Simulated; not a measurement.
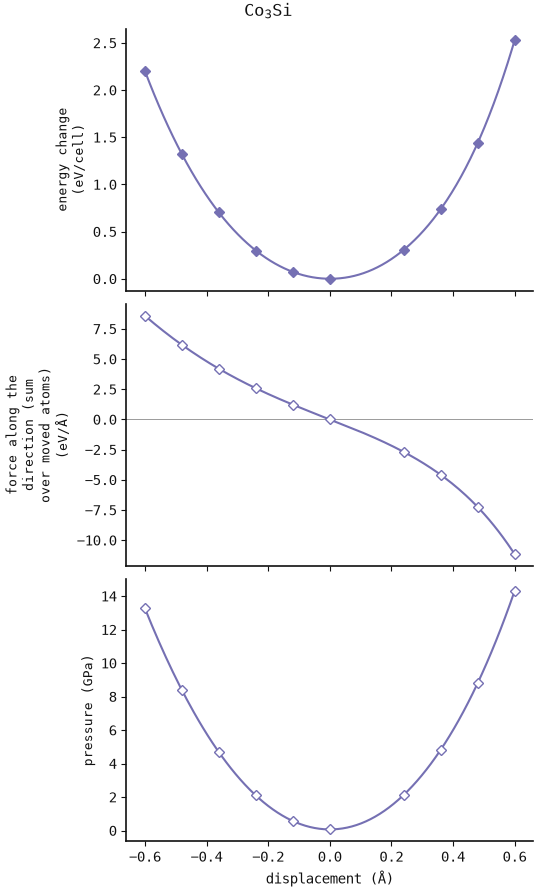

The picture above shows the energy change, force along the direction (sum over moved atoms) and pressure against displacement for Co₃Si, space group P6_3/mmc (No. 194).

The given structure:
```xyz
8
Lattice="4.8891 0.0000 0.0000 -2.4446 4.2341 0.0000 0.0000 0.0000 3.9041" Properties=species:S:1:pos:R:3 pbc="T T T"
Co    0.0000    1.4093    2.9281
Co    1.2241    3.5295    2.9281
Co   -1.2241    3.5295    2.9281
Co    2.4446    2.8248    0.9760
Co    1.2205    0.7046    0.9760
Co    3.6687    0.7046    0.9760
Si    2.4446    1.4114    2.9281
Si    0.0000    2.8227    0.9760
```

Computed with an electronic-structure code: one atom of a crystal moved along a line, all else fixed, by plane-wave density functional theory with PAW datasets, free energies less that of the undisturbed cell, pressure positive in compression; scalar-relativistic. Level: PBEsol, no spin polarisation.

```
       setting                                       value
   wave cutoff                                      420 eV
        k mesh                                    12×12×10
   occupations                                    Gaussian
smearing width                                     0.15 eV
       k shift                      (0, 0, 0) (mesh steps)
         start                                     relaxed
    moved atom                                           7
     direction  (0, 0.5865, -0.81) (Cartesian unit vector)
```

Q: Does the undistorted structure sit at the bottom of the curve?

A: Yes: the energy rises on both sides of the starting structure, which is therefore a minimum along this path.

Q: How does the force along the direction (sum over moved atoms) vary with displacement?

A: It falls from 8.6 eV/Å at displacement −0.60 Å to −11.2 eV/Å at 0.60 Å, and changes sign near 0.00 Å.

Q: Read off the course of the pressure.

A: It goes from 13.3 GPa at displacement −0.60 Å to 14.3 GPa at 0.60 Å, not monotonically, with a low of 0.1 GPa at 0.00 Å.

Q: What does the calculation give for the harmonic force constant k (E = k x²/2 near the start)?

A: 10 eV/Å².

Caveats: no spin polarisation, a magnetic state may lie lower.

Timing: 10 of the runs behind this (PBEsol single point; inputs of 8 atoms) needed 5.5 to 36 s of wall time each (median 31 s), on 2 threads of AMD EPYC 9R45 (Zen 5). Launch command: `dft run input.yaml --threads 2 --pin off --max-ram 5120MiB --backend cpu --events-out ev --progress --plain --runs-dir out`. The hosts were shared with other jobs. The program was a development build.
